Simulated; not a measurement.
## Electronic structure of Ta5N6 in real space

Input

```
crystal:
  lattice:
    - [5.176, 0.0, 0.0]
    - [-2.588, 4.48254749, 0.0]
    - [0.0, 0.0, 10.353]
  atoms:
    - { symbol: Ta, position: [0.3333333333, 0.6666666667, 0.0] }
    - { symbol: Ta, position: [0.6666666667, 0.3333333333, 0.5] }
    - { symbol: Ta, position: [0.6666666667, 0.3333333333, 0.0] }
    - { symbol: Ta, position: [0.3333333333, 0.6666666667, 0.5] }
    - { symbol: Ta, position: [0.32, 0.0, 0.25] }
    - { symbol: Ta, position: [0.32, 0.32, 0.75] }
    - { symbol: Ta, position: [0.0, 0.32, 0.25] }
    - { symbol: Ta, position: [0.68, 0.0, 0.75] }
    - { symbol: Ta, position: [0.68, 0.68, 0.25] }
    - { symbol: Ta, position: [0.0, 0.68, 0.75] }
    - { symbol: "N", position: [0.34, 0.0, 0.625] }
    - { symbol: "N", position: [0.34, 0.34, 0.125] }
    - { symbol: "N", position: [0.0, 0.34, 0.625] }
    - { symbol: "N", position: [0.66, 0.0, 0.125] }
    - { symbol: "N", position: [0.66, 0.66, 0.625] }
    - { symbol: "N", position: [0.0, 0.66, 0.125] }
    - { symbol: "N", position: [0.0, 0.66, 0.375] }
    - { symbol: "N", position: [0.66, 0.66, 0.875] }
    - { symbol: "N", position: [0.66, 0.0, 0.375] }
    - { symbol: "N", position: [0.0, 0.34, 0.875] }
    - { symbol: "N", position: [0.34, 0.34, 0.375] }
    - { symbol: "N", position: [0.34, 0.0, 0.875] }
basis:
  ecutwfc: 420
kpoints:
  mp_grid: { grid: [12, 12, 4] }
hamiltonian:
  xc: pbesol
scf:
  occupations: { method: gaussian, width: 0.1 }
output:
  forces: true
  stress: true
  eigenvalues: true
  populations: true
  write_density: true
  write_potential: true
  elf: true
  volumetric_format: npy
```

Run with:

```sh
dft run input.yaml --threads 4 --pin off --max-ram 10240MiB --backend cpu --events-out ev --progress --plain --runs-dir out
```

Below, planes, directions and counts refer to the conventional cell (a = 5.18 Å, b = 5.18 Å, c = 10.35 Å, α = 90.00°, β = 90.00°, γ = 120.00°).

Space group P6₃/mcm; not relaxed (largest force 0.8 eV/Å).

Method: DFT PBEsol, scalar-relativistic, plane waves, PAW.

Core electrons are frozen (PAW), and the valence fields are smoothed inside the atomic spheres.

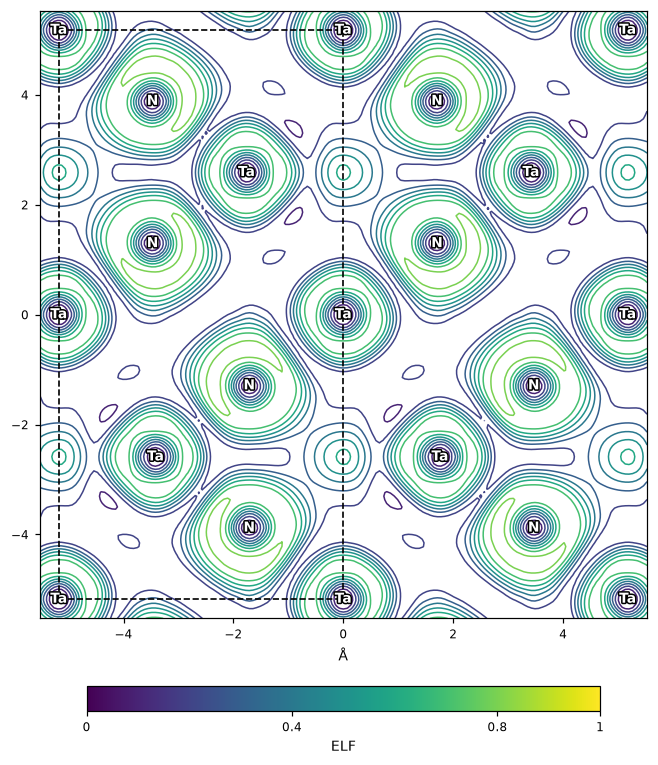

Figure 1. ELF on the (100) plane of the conventional cell.

Question: Describe what can be read from this map.

Answer:
- Atoms in the plane: Ta and N.
- Ta–N (2.14 Å): the ELF peaks at about 0.80 in the valence shell of N, 0.6 Å from its nucleus, and is about 0.20 at the midpoint; no shared electron pair shows on this line.
- Ta–Ta (3.13 Å): the ELF is about 0.20 at the midpoint; no shared electron pair shows on this line.
- The features right at Ta lie inside the PAW spheres, where the map follows smoothed inner orbitals and isn't to be read closely.

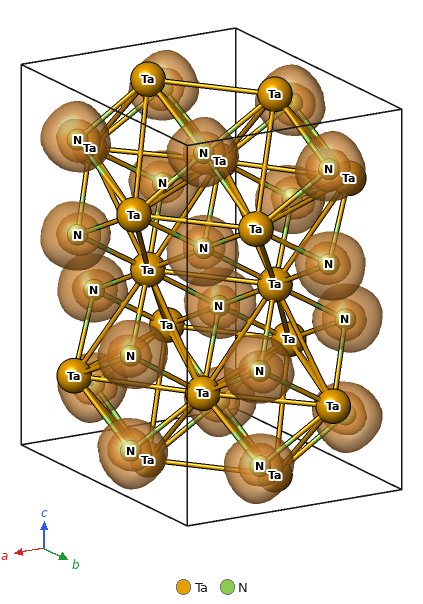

Figure 2. Isosurface of the electron localisation function at 0.75 (orange), seen at an oblique angle. Only the valence region is drawn (cores and ρ < 0.01 e/Å³ removed). Sticks mark near contacts.

Question: Where are the electrons localised?

Answer: The ELF exceeds this value in twelve regions wrapped around N (the valence shell of each), counted in one cell of 22 atoms. Regions shared between cells count once. Along the contacts the grid gives the following. Ta–Ta (2.87 Å): the ELF is about 0.30 at the midpoint.

Question: Metal or insulator at this level of theory?

Answer: It has no gap at the Fermi level in this calculation; for some compounds with open d or f shells that is a failure of the functional, or of the magnetic order tried, and not a property.

Cost: the PBEsol single point behind this (22 atoms in its input) needed 58 s of wall time on 4 threads of AMD EPYC (Zen 3), with a peak memory of 1.6 GiB. The host was shared, so the time is rough. The program was a development build.
